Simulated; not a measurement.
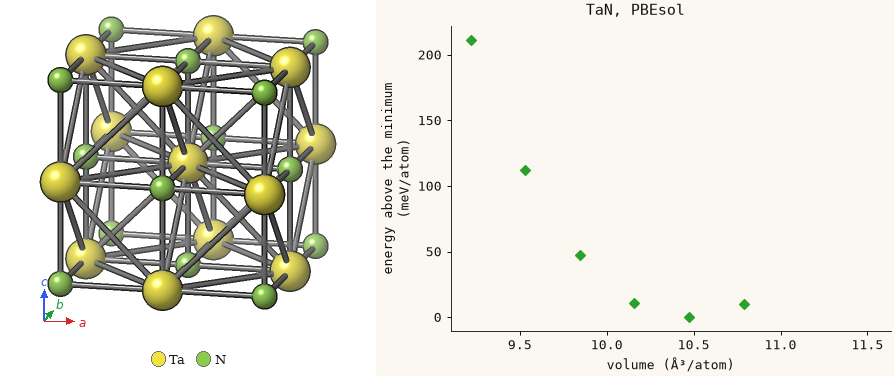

The picture above shows the energy above the minimum against volume for TaN, space group Fm-3m (No. 225). The conventional cell is drawn beside the plot.

Structure:
```
CELL_PARAMETERS angstrom
0.00000 2.18784 2.18784
2.18784 0.00000 2.18784
2.18784 2.18784 0.00000
ATOMIC_POSITIONS crystal
Ta 0.50000 0.50000 0.50000
N 0.00000 0.00000 0.00000
```

Method: third-order Birch-Murnaghan fit to density functional energies at scaled volumes of the given relaxed cell, shape and atoms relaxed at each volume (as far as symmetry leaves them free); energies count from the fitted minimum; plane waves with PAW datasets, Γ-centred k mesh. Level: PBEsol, no spin polarisation.

wave cutoff 420 eV; k mesh 16×16×16; occupations Gaussian; smearing width 0.1 eV.

The points at volume 11.101 Å³/atom and 11.520 Å³/atom are left out of the plot. What values does the calculation give there?

```tsv
volume (Å³/atom)	energy above the minimum (meV/atom)
11.101	37.7
11.520	98.0
```

Limits of the calculation: far from the equilibrium volume.

Wall-clock times with 2 atoms in the input, where recorded: PBEsol single point (7 runs), 2.4 to 4.7 s each on one thread of Intel Xeon Platinum 8488C (Sapphire Rapids); PBEsol cell relaxation, 16 s on one thread of Arm Neoverse V1. The times give a sense of scale, and aren't a controlled comparison. The hosts were shared with other jobs. The program was a development build.
